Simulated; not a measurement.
K2CO3

Input

```
crystal:
  lattice:
    - [2.8430233783, -5.048777982, 0.0375588229]
    - [2.8430233783, 5.048777982, 0.0375588229]
    - [-1.2141392635, 0.0, 6.8952504474]
  atoms:
    - { symbol: K, position: [0.3352075388, 0.6647924612, 0.75] }
    - { symbol: K, position: [0.6647924612, 0.3352075388, 0.25] }
    - { symbol: K, position: [0.0, 0.0, 0.5] }
    - { symbol: K, position: [0.0, 0.0, 0.0] }
    - { symbol: C, position: [0.3314853323, 0.6685146677, 0.25] }
    - { symbol: C, position: [0.6685146677, 0.3314853323, 0.75] }
    - { symbol: O, position: [0.7811194035, 0.5725316027, 0.6962275124] }
    - { symbol: O, position: [0.797426796, 0.202573204, 0.75] }
    - { symbol: O, position: [0.202573204, 0.797426796, 0.25] }
    - { symbol: O, position: [0.2188805965, 0.4274683973, 0.3037724876] }
    - { symbol: O, position: [0.4274683973, 0.2188805965, 0.8037724876] }
    - { symbol: O, position: [0.5725316027, 0.7811194035, 0.1962275124] }
basis:
  ecutwfc: 420
kpoints:
  mp_grid: { grid: [6, 6, 4] }
hamiltonian:
  xc: pbe
scf:
  occupations: { method: gaussian, width: 0.02 }
output:
  forces: true
  stress: true
  eigenvalues: true
  write_density: true
  write_potential: true
  elf: true
  volumetric_format: npy
relax:
  adjacent_minimum: "off"
  f_tol: 0.01
  max_steps: 80
  cell: { stress_tol: 0.05 }
```

Command:

```sh
dft run input.yaml --threads 1 --pin off --max-ram 2560MiB --backend cpu --events-out ev --progress --plain --runs-dir out
```

Below, planes, directions and counts refer to the conventional cell (a = 5.69 Å, b = 10.10 Å, c = 7.00 Å, α = 90.00°, β = 99.23°, γ = 90.00°).

Space group C2/c; a cell that goes back to a database of computed crystals (as listed there, or changed since), not necessarily the ambient phase; started from the database_15 prototype, which need not be the ambient phase.

Level of theory: DFT PBE, scalar-relativistic, plane waves, PAW.

**What can the converged valence pseudo-density and electron localisation function tell about the bonding?**

C–O (1.30 Å): the density is about 2.7 e/Å³ at the midpoint; the ELF peaks at about 0.85 between the atoms.
K–O (2.87 Å): ρ at the midpoint is about 0.09 e/Å³; the ELF is about 0.05 at the midpoint: a closed-shell, largely ionic contact.

**Metal or insulator at this level of theory?**

It is gapped, with a Kohn–Sham gap of 3.7 eV at the computed k-points (the band edges may lie off the mesh, which would make the gap smaller).

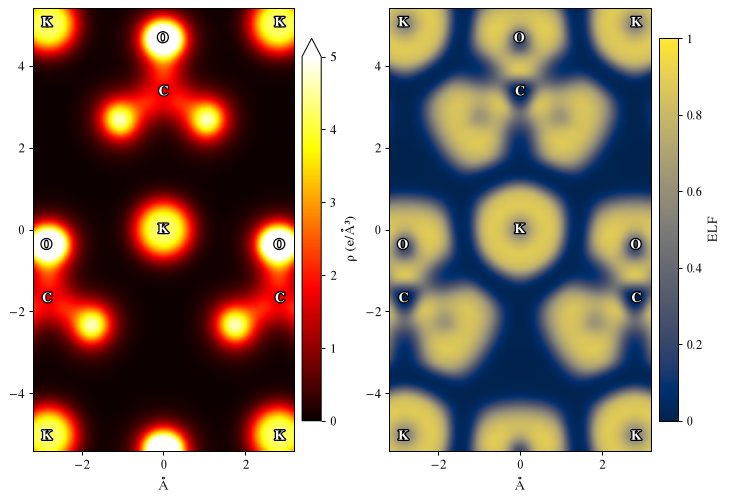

Computed valence pseudo-density and electron localisation function on the (001) plane of the conventional cell, in this order. Atoms just off the plane (O, 0.4 Å away) can leave unmarked features too.

In a PAW calculation such maps are meaningful between the atoms, not at the nuclei.

Cost: the PBE cell relaxation behind this (12 atoms in its input) took 73 s (wall time) on one thread of Arm Neoverse V1, with a peak memory of 0.63 GiB. The host was shared, and the program was a development build.
